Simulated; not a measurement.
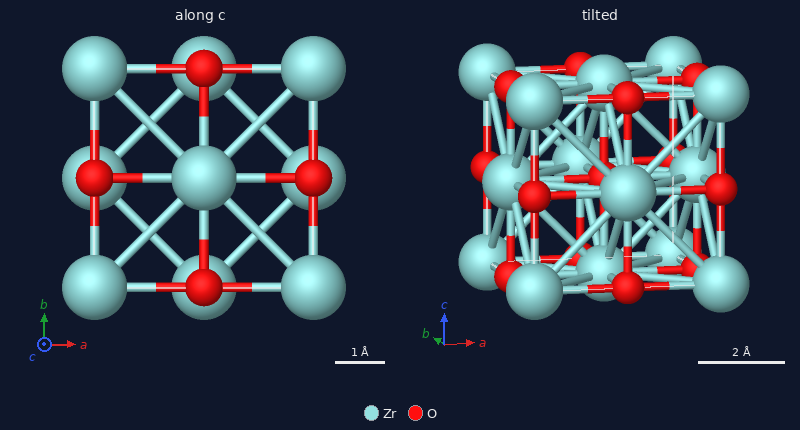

We look at a ball-and-stick model of the crystal along the c axis and slightly off an axis. The conventional unit cell is outlined; an atom on or near a face, edge or corner is repeated at each equivalent position.

ZrO, space group Fm-3m (No. 225), a = 4.52 Å, b = 4.52 Å, c = 4.52 Å, α = 90.00°, β = 90.00°, γ = 90.00°.

Results below were computed with DFT PBE, scalar-relativistic, plane waves, PAW; the settings were a basis cut at 420 eV, k-points about 0.15 Å⁻¹ apart, Gaussian smearing of 0.1 eV, no spin polarisation.

Question: Classify it as metallic or gapped, with the value.

Answer: No gap: in this calculation bands cross the Fermi level.

Question: Would the cell expand or shrink if it could?

Answer: The computed pressure is 10.9 GPa (compressed: it would expand).

Origin of the cell: a structure as deposited in the Crystallography Open Database. The cell was then strained or its atoms displaced on purpose. It was the input of a calculation with the program.

At this level of theory the cell isn't at rest (compressed, at 11 GPa), so its distances can differ from those at equilibrium, the more so the softer the solid.

Time and hardware: the PBE single point behind this (2 atoms in its input) took 7 s (wall time) on one thread (processor not recorded). Launch command: `dft run input.yaml --threads 1 --pin off --max-ram 1331MiB --backend cpu --events-out ev --progress --plain --runs-dir out`. The program was a development build.
